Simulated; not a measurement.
A series of calculations on AlSi₇

### Relaxation

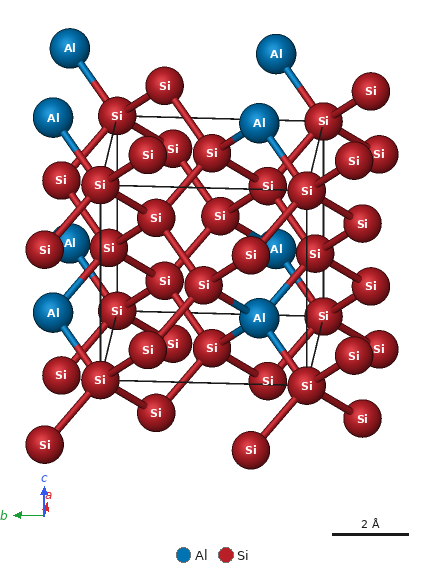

A defect cell of composition AlSi₇, before the relaxation. Style: ball-and-stick. Shown: the cell of the calculation, from a free direction.

Case: Al on a Si site (b), charge +0, atoms relaxed at the host's cell.

Method: DFT PBE, scalar-relativistic, plane waves, PAW.

The input:
```yaml
crystal:
  lattice:
    - [0.0, -5.4700936617, 0.0]
    - [0.0, 0.0, 5.4700936617]
    - [-5.4700936617, 0.0, 0.0]
  atoms:
    - { symbol: Al, position: [0.25, 0.25, 0.25], spin: 0.2 }
    - { symbol: Si, position: [0.75, 0.25, 0.75] }
    - { symbol: Si, position: [0.25, 0.75, 0.75] }
    - { symbol: Si, position: [0.75, 0.75, 0.25] }
    - { symbol: Si, position: [1.0, 0.0, 1.0], spin: 0.2 }
    - { symbol: Si, position: [0.5, 0.0, 0.5], spin: 0.2 }
    - { symbol: Si, position: [1.0, 0.5, 0.5], spin: 0.2 }
    - { symbol: Si, position: [0.5, 0.5, 1.0], spin: 0.2 }
  host:
    lattice:
      - [0.0, 2.7350468309, 2.7350468309]
      - [2.7350468309, 0.0, 2.7350468309]
      - [2.7350468309, 2.7350468309, 0.0]
    atoms:
      - { symbol: Si, position: [0.25, 0.25, 0.25] }
      - { symbol: Si, position: [0.0, 0.0, 0.0] }
basis:
  ecutwfc: 420
  xc_grid: 2
kpoints:
  mp_grid: { grid: [3, 3, 3], shift: [0.0, 0.0, 0.0] }
hamiltonian:
  xc: pbe
scf:
  occupations: { method: gaussian, width: 0.01 }
output:
  forces: true
  stress: false
  eigenvalues: true
  populations: true
  charged_corrections:
    defect_position: [0.25, 0.25, 0.25]
    epsilon: [[12.9823, 0.0, 0.0], [0.0, 12.9823, 0.0], [0.0, 0.0, 12.9823]]
  write_density: true
  write_potential: true
  elf: true
  volumetric_format: npy
magnetization:
  spin_polarized: true
relax:
  adjacent_minimum: "off"
  f_tol: 0.025
  max_steps: 45
```

Launched with:
```bash
dft run input.yaml --threads 4 --pin off --max-ram 10240MiB --backend cpu --events-out ev --progress --plain --runs-dir out
```

Predict the outcome.

The largest moves, 0.041 Å, are those of Si5, Si6, Si7 and Si8. Si5 goes along [−1 −1 −1]. Al stays in place. The cell doesn't change. Among the contacts that change: Al1–Si5 2.369 → 2.410 Å, Si2–Si5 2.369 → 2.355 Å. The energy falls by 56.9 meV per cell of the calculation in 1 accepted move (2 points after the start). The largest force component goes from 0.39 to 0.015 eV/Å. 1 step only repeated the SCF at the same geometry.

Step by step:

| step | E − E(0), meV/atom | largest force component, eV/Å | note |
| --- | --- | --- | --- |
| 0 | 0.00 | 0.3895 |  |
| 1 | -7.11 | 0.0152 |  |
| 2 | -7.11 | 0.0152 | same geometry, SCF repeated |

Limits of the set-up: the k-point mesh is coarse for a cell with partly filled bands; the periodic images lie only 5.5 Å apart, so the values are limited by the cell's size.

### Relaxation

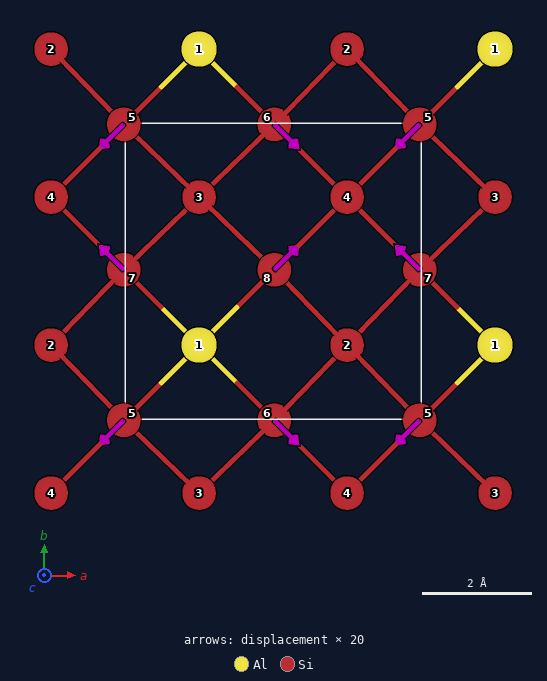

This is a relaxation of a defect cell of composition AlSi7 (cell charge +1). The starting structure is drawn; purple arrows show the displacements, magnified 20 times.

Style: ball-and-stick. Shown: the cell of the calculation, along the c axis.

Case: Al on a Si site (b), charge +1, atoms relaxed at the host's cell.

All numbers below come from an electronic-structure code, DFT PBE, scalar-relativistic, plane waves, PAW. Settings: plane-wave cutoff 420 eV; k-point mesh 3 × 3 × 3; occupations gaussian; smearing width 0.01 eV; no spin polarisation; atoms relaxed in a fixed cell; force threshold 0.025 eV/Å; at most 45 steps.

**What did the optimiser do to the structure, and how much energy did it gain?**

After 2 geometry steps the energy has fallen by 47.8 meV per cell of the calculation. Largest force component: 0.33 eV/Å at the start, 0.00063 eV/Å at the end. The largest moves, 0.043 Å, are those of Si5, Si6, Si7 and Si8. Si5 goes along [−1 −1 −1]. Al stays in place. The cell doesn't change. Among the contacts that change: Al1–Si5 2.410 → 2.453 Å, Si2–Si5 2.355 → 2.342 Å. The run took 1.7 s on 4 threads of AMD EPYC 7B13 (Zen 3) (shared host), peak memory 0.45 GiB.

Limits of the set-up: the k-point mesh is coarse for a cell with partly filled bands; the periodic images lie only 5.5 Å apart, so the values are limited by the cell's size; the cell is charged, on a uniform background, and energies carry no finite-size correction.

### Defect

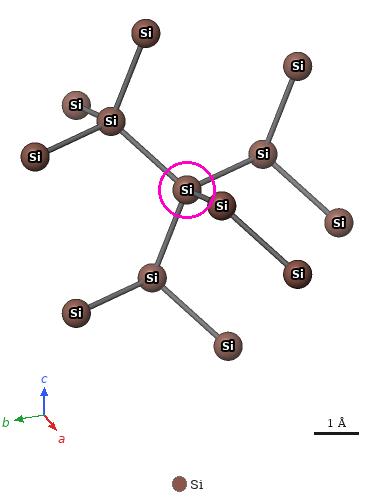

Perfect Si. The picture is a ball-and-stick view of the atoms within 4.3 Å of one point, in a slice 5.0 Å thick across the line of sight, seen from a free direction.

The calculation used DFT PBE, scalar-relativistic, plane waves, PAW. (plane-wave cutoff 420 eV; k-point mesh 3 × 3 × 3; occupations gaussian; smearing width 0.01 eV; no spin polarisation) The cell is small and the k-mesh coarse, so the numbers are rough. A uniform background neutralises the charged cell. The axes drawn are those of the host's conventional cell.

A silicon atom is replaced by aluminium at the ringed place, in charge state −1. The supercell has 8 sites, and the atoms are relaxed at the host's cell.

Question: How do the neighbours respond?

Answer: In the host the Si atom has 4 Si at 2.37 Å; the Al atom ends with 4 Si at 2.39 Å. Of the host's atoms, a silicon atom moves furthest from its site, by 0.02 Å.

The relaxed defect, seen from the same direction:

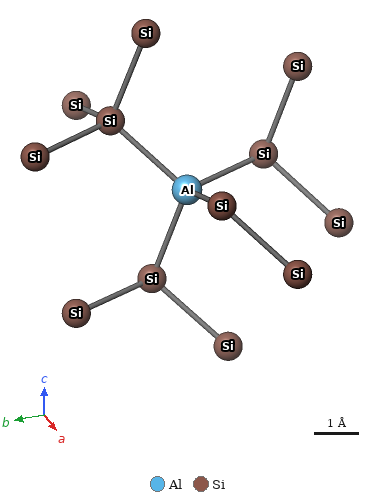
